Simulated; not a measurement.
Input file:

```
crystal:
  lattice:
    - [5.2524320337, 0.0, 0.0]
    - [0.0, 5.2524320337, 0.0]
    - [0.0, 0.0, 3.2014546083]
  atoms:
    - { symbol: Hf, position: [0.2952757076, 0.2952757076, 0.0] }
    - { symbol: Hf, position: [0.7047242924, 0.7047242924, 0.0] }
    - { symbol: Hf, position: [0.7952757076, 0.2047242924, 0.5] }
    - { symbol: Hf, position: [0.2047242924, 0.7952757076, 0.5] }
    - { symbol: "N", position: [0.0, 0.0, 0.0] }
    - { symbol: "N", position: [0.5, 0.5, 0.5] }
basis:
  ecutwfc: 420
kpoints:
  mp_grid: { grid: [8, 8, 12] }
hamiltonian:
  xc: lda
scf:
  occupations: { method: fermi_dirac, width: 0.15 }
output:
  forces: true
  stress: true
  eigenvalues: true
  write_density: true
  write_potential: true
  elf: true
  volumetric_format: npy
relax:
  adjacent_minimum: "off"
  f_tol: 0.001
  max_steps: 60
  cell: { stress_tol: 0.02, p_target: 3.0 }
```

Command:

```sh
dft run input.yaml --threads 2 --pin off --max-ram 6144MiB --backend cpu --events-out ev --progress --plain --runs-dir out
```

Below, planes, directions and counts refer to the conventional cell (a = 5.23 Å, b = 5.23 Å, c = 3.19 Å, α = 90.00°, β = 90.00°, γ = 90.00°).

The fields are those of the run's last geometry, not of the input's.

Space group P4₂/mnm; a cell that goes back to a database of computed crystals (as listed there, or changed since), not necessarily the ambient phase; computed pressure about 3 GPa in this cell.

These are results of DFT LDA, scalar-relativistic, plane waves, PAW, not measurements.

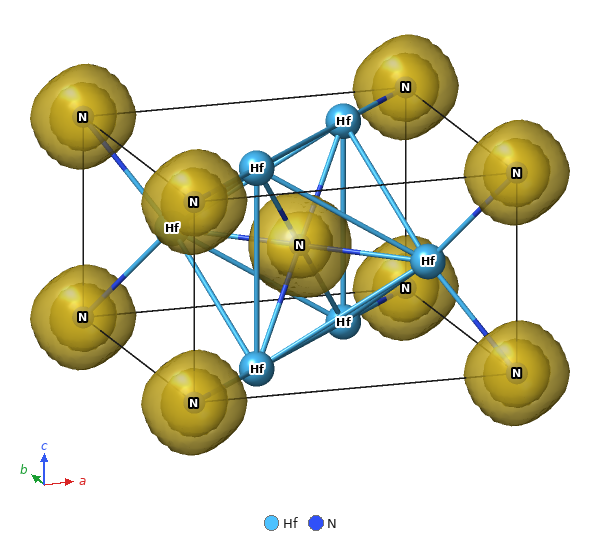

Hf2N. Isosurface of the ELF at 0.75 (yellow), seen slightly off an axis. Core shells and regions of very low density are left out. Sticks mark near contacts.

Identify the bonds, lone pairs and shells in this picture.

At this value the surface marks out two regions wrapped around N (the valence shell of each), counted in one cell of 6 atoms. Any copies at cell faces, edges or corners count once. Profiles from the grid: Hf–N (2.18 Å): the ELF peaks at about 0.80 in the valence shell of N, 0.6 Å from its nucleus, and drops to about 0.15 between the two atoms (no localised pair shows between them). Hf–Hf (3.03 Å): the ELF is about 0.10 at the midpoint (no localised pair shows between them).

Does the calculation make it a metal, or give it a gap?

It is gapless in this calculation (a metal or semimetal).

The LDA cell relaxation behind this (6 atoms in its input) took 6.4 min of wall time on 2 threads of Intel Xeon at 2.5 GHz (Skylake/Cascade Lake), with a peak memory of 0.75 GiB. The host was shared, so the time is rough. The program was a development build.
